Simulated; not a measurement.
**MnPt$_{3}$: densities and their changes**

Space group Pm-3m; the calculation finds a residual pressure of about 5 GPa at this fixed cell; spin-polarised. Net moment 4.2 μB in the 4-atom cell of the calculation; other magnetic orders weren't tried.

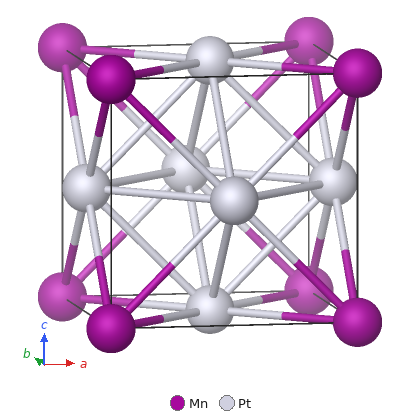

The conventional cell.

Input

```
crystal:
  lattice:
    - [3.9, 0.0, 0.0]
    - [0.0, 3.9, 0.0]
    - [0.0, 0.0, 3.9]
  atoms:
    - { symbol: Mn, position: [0.0, 0.0, 0.0], spin: 4.0 }
    - { symbol: Pt, position: [0.0, 0.5, 0.5] }
    - { symbol: Pt, position: [0.5, 0.0, 0.5] }
    - { symbol: Pt, position: [0.5, 0.5, 0.0] }
magnetization:
  spin_polarized: true
basis:
  ecutwfc: 420
  fft_grid_basis: typed
kpoints:
  mp_grid: { grid: [10, 10, 10] }
hamiltonian:
  xc: pbe
  pseudopotentials: { kind: paw }
scf:
  occupations: { method: gaussian, width: 0.05 }
output:
  forces: true
  stress: true
  eigenvalues: true
  bader: true
  write_density: true
  volumetric_format: npy
  populations: true
  elf: true
```

Launched as:

```sh
dft run input.yaml --threads 2 --pin off --max-ram 4096MiB --backend cpu --events-out ev --progress --plain --runs-dir out
```

The picture shows the conventional cell (a = 3.90 Å, b = 3.90 Å, c = 3.90 Å, α = 90.00°, β = 90.00°, γ = 90.00°).

Level of theory: DFT PBE, scalar-relativistic, plane waves, PAW.

Core electrons are frozen (PAW), so the maps are meaningful between the atoms, not at the nuclei.

### 1. Bonding charge

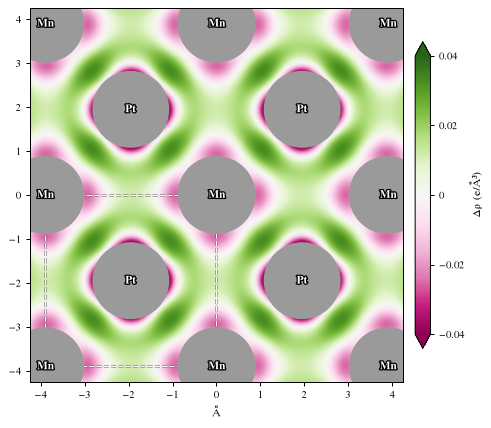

Bonding charge density, ρ(crystal) − Σ ρ(neutral atoms): a map on the (100) plane of the conventional cell, with grey discs over the atomic cores. Cores are masked to 0.9 Å (Mn) and 0.9 Å (Pt).

> What does the deformation density say about the bonding?

Mn–Pt (2.76 Å): Δρ is +0.03 e/Å³ at the midpoint. Pt–Pt (2.76 Å): Δρ is +0.05 e/Å³ at the midpoint (this contact isn't in the plane drawn). Over the whole cell, outside the masked cores, the largest gain, 0.05 e/Å³, lies 1.4 Å from a platinum nucleus, and the largest loss lies at the edge of the masked core of Pt. The rearranged charge, half the integral of |Δρ|, is about 0.25 e an atom. Bader charges: Mn +1.01 and Pt −0.34 e. Among metals such charges hang on how the charge between the atoms is shared out.

### 2. States by energy

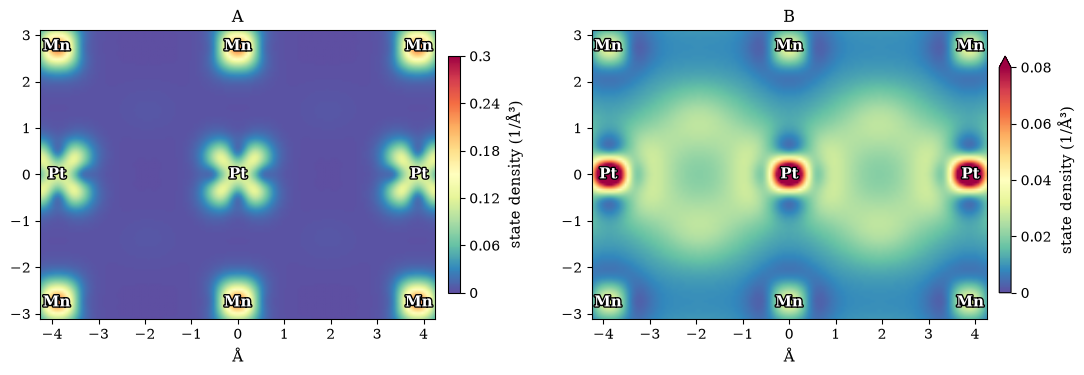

MnPt$_{3}$: densities of the states in two energy windows, on the (101) plane of the conventional cell.

> The windows, about the Fermi level, are −9.8 to −6.5 eV and −0.25 to +0.25 eV. Which panel shows which?

Panel A: −0.25 to +0.25 eV, the states at the Fermi level, mainly Pt 5d (80 %) and Mn 3d (10 %).
Panel B: −9.8 to −6.5 eV, the lower third of the occupied valence band, mainly Pt 6s (60 %), Pt 5d (30 %) and Mn 4s (10 %).
The characters are Löwdin shares on a minimal set of atomic orbitals.

### 3. Change of volume

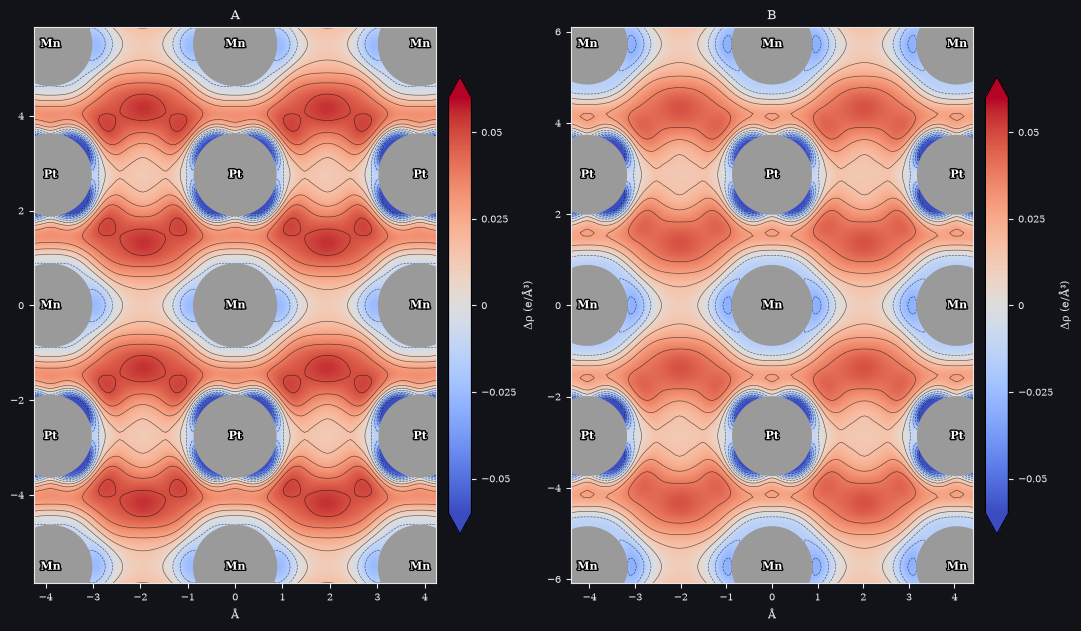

MnPt$_{3}$: deformation density on the (101) plane of the conventional cell at two volumes, with the same fractional coordinates and one colour scale. Grey discs cover the cores.

> How do the two volumes compare, and how does the bonding charge respond?

B is the larger cell: B has 112 % of the volume of A. From A to B, Mn–Pt goes from 2.76 to 2.86 Å, and Δρ at its midpoint from +0.03 to +0.02 e/Å³. The pressure is 5 GPa in A and −16 GPa in B. The rearranged charge is 0.25 e an atom in A and 0.25 e in B. The net moment is 4.22 μB a cell in A and 4.35 μB in B.

### 4. Moving an atom

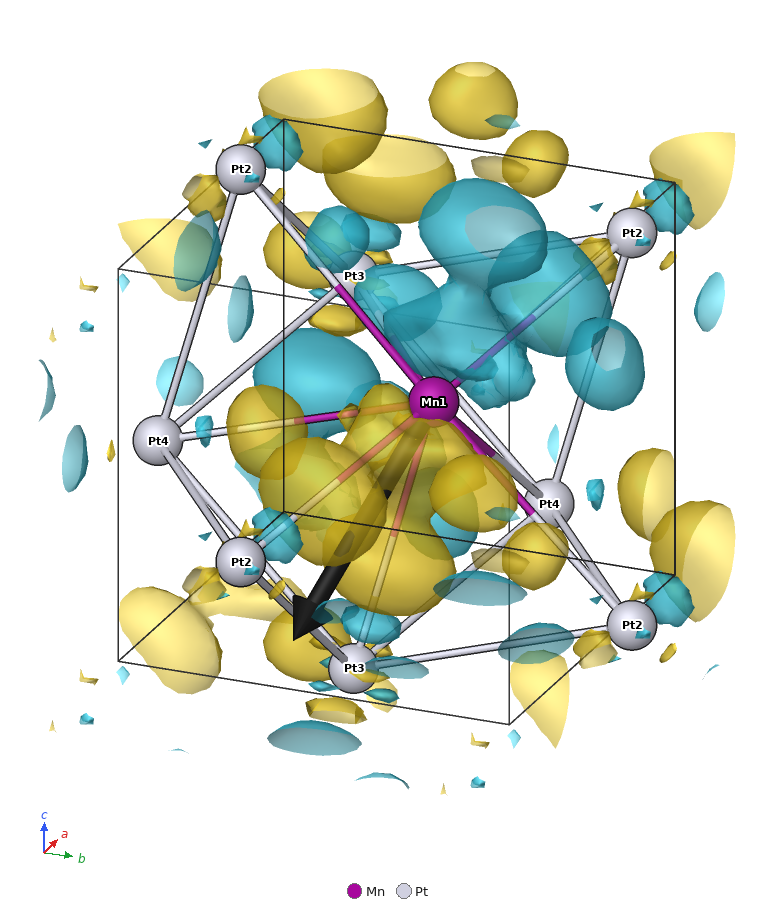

Mn1 was moved by 0.05 Å roughly along [−1 −1 −2] in the axes of the cell drawn (arrow, not to scale). Change of the density less the rigid motion of the neutral atom's own density: yellow surfaces at +0.002 and cyan ones at −0.002 e/Å³, in the cell of the calculation (origin moved) seen at an oblique angle.

> How do the electrons respond beyond following the atom?

About 0.02 e is rearranged in the cell. Outside the cores the largest gain, 0.007 e/Å³, lies 1.0 Å from a platinum nucleus, and the largest loss lies there too, on other sides.

> How much does the computed force on the atom change?

The force on it changes by 0.34 eV/Å along the move, against it: a stiffness of about 6.9 eV/Å² for this sublattice shift.

### 5. Putting it together

The two pressures give a mean stiffness −ΔP/Δln V of about 179 GPa over this range, with the atoms held at their fractional positions.

Run times: 42 s (base cell), 15 s (state densities), 43 s (scaled cell) and 7.2 min (moved atom), on 2 threads of Arm Neoverse N1 (shared host).
